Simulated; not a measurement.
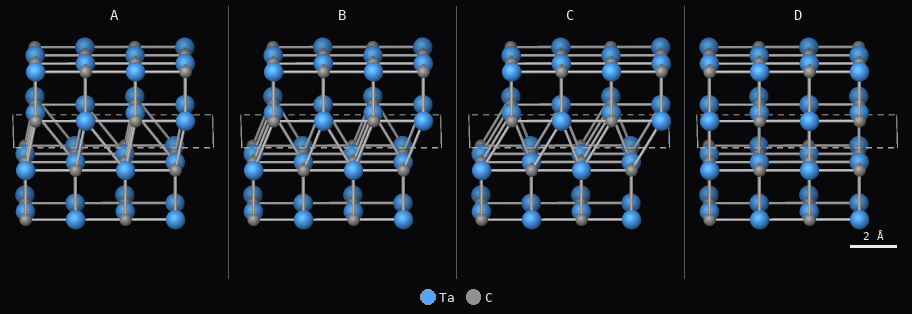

A scan of solid Ta₄C₃ (Pm-3m) along one coordinate. A ball-and-stick model of the layers on both sides of the dashed plane, seen from the side, nearly along that plane.

Theory: DFT r2SCAN, scalar-relativistic, plane waves, PAW. Settings: plane-wave cutoff 500 eV; k-point mesh 9 × 9 × 5; occupations gaussian; smearing width 0.15 eV; no spin polarisation. Energies (free energies at the smearing named) are counted from the relaxed crystal.

### Which coordinate changes from frame to frame?

The crystal above a cut along the (1 0 0) plane of the conventional cell (between a plane of C/Ta below and one of C/Ta above, 2.21 Å apart) is slid rigidly by fractions of an in-plane lattice vector 4.42 Å long (a generalised stacking fault). In the frames the slip is 0.10 (A), 0.20 (B), 0.30 (C), 0.50 (D). One cut stands in each cell, which starts 8.8 Å high; nothing is relaxed, and the dashed outline marks the cut. Their energies are 603 mJ/m², 2268 mJ/m², 4846 mJ/m², 9273 mJ/m².

Timing: 6 of the runs behind this (r2SCAN single point; inputs of 14 atoms) took 39 s to 2.2 min of wall time each (median 1.7 min), on 2 threads of virtual AMD Turin (Zen 5). The hosts were shared, so the times are rough. The program was a development build.
